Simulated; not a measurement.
Input file:

```
crystal:
  lattice:
    - [-3.9105245017, 0.0, 0.0]
    - [0.0, 3.9105245017, 3.9105245017]
    - [0.0, 3.9105245017, -3.9105245017]
  atoms:
    - { symbol: Ti, position: [0.0, 0.4899501972, 0.4899501972] }
    - { symbol: Ti, position: [0.0, 0.0100498028, 0.0100498028] }
    - { symbol: Al, position: [0.5, 0.7361911107, 0.7638088893] }
    - { symbol: Al, position: [0.5, 0.2638088893, 0.2361911107] }
    - { symbol: Al, position: [0.5, 0.7361911107, 0.2361911107] }
    - { symbol: Al, position: [0.5, 0.2638088893, 0.7638088893] }
    - { symbol: Al, position: [0.0, 0.5067670287, -0.0067670287] }
    - { symbol: Al, position: [0.0, -0.0067670287, 0.5067670287] }
basis:
  ecutwfc: 520.0
kpoints:
  mp_grid: { grid: [10, 8, 8] }
hamiltonian:
  xc: lda
  pseudopotentials: { kind: paw, paw: { folder: soft_1 } }
scf:
  occupations: { method: gaussian, width: 0.15 }
output:
  forces: true
  stress: true
  eigenvalues: true
  write_density: true
  write_potential: true
  elf: true
  volumetric_format: npy
```

Launched as:

```sh
dft run input.yaml --threads 4 --pin off --max-ram 8192MiB --backend cpu --events-out ev --progress --plain --runs-dir out
```

Below, planes, directions and counts refer to the conventional cell (a = 3.91 Å, b = 7.82 Å, c = 7.82 Å, α = 90.00°, β = 90.00°, γ = 90.00°).

Space group Amm2; a cell that goes back to a database of computed crystals (as listed there, or changed since), not necessarily the ambient phase; not relaxed (largest force 1.1 eV/Å); computed without spin polarisation; PAW files of the earlier set (soft_1).

Computed with DFT LDA, scalar-relativistic, plane waves, PAW.

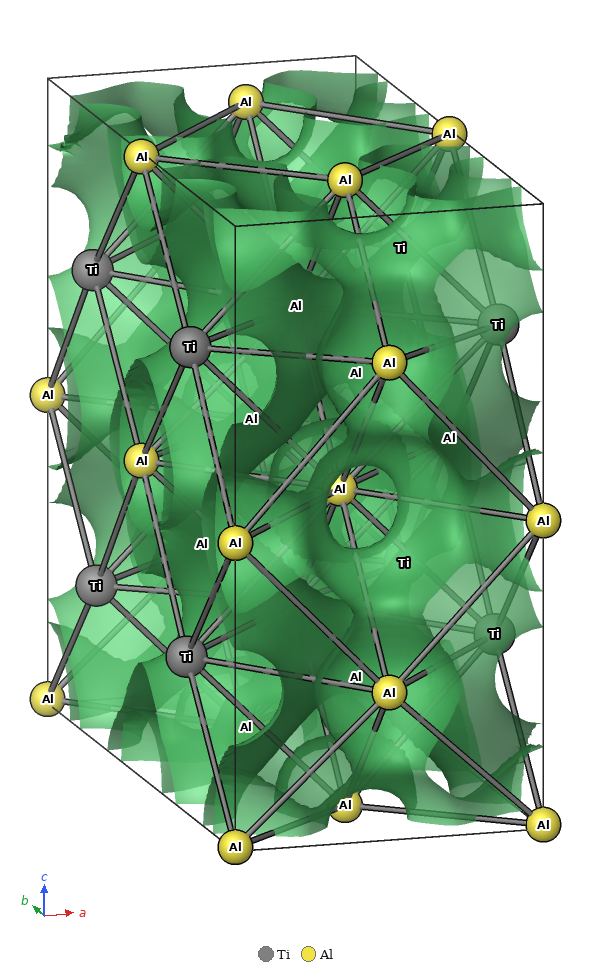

TiAl3. Isosurface of the ELF at 0.55 (green), seen slightly off an axis. Core shells and regions of very low density are left out. Sticks mark near contacts.

Core electrons are frozen (PAW), and the valence fields are smoothed inside the atomic spheres.

### Identify the bonds, lone pairs and shells in this picture.

The surface consists of one network that runs through the whole crystal, counted in one cell of 16 atoms. Any copies at cell faces, edges or corners count once. Profiles from the grid: Al–Al (2.61 Å): the ELF peaks at about 0.75 between the atoms. Ti–Al (2.71 Å): the ELF is about 0.35 at the midpoint.

### Does the calculation make it a metal, or give it a gap?

It is gapless in this calculation (a metal or semimetal).

Cost: the LDA single point behind this (8 atoms in its input) took 35 s of wall time on 4 threads of Arm Neoverse N1, with a peak memory of 0.74 GiB. The host was shared, and the program was a development build.
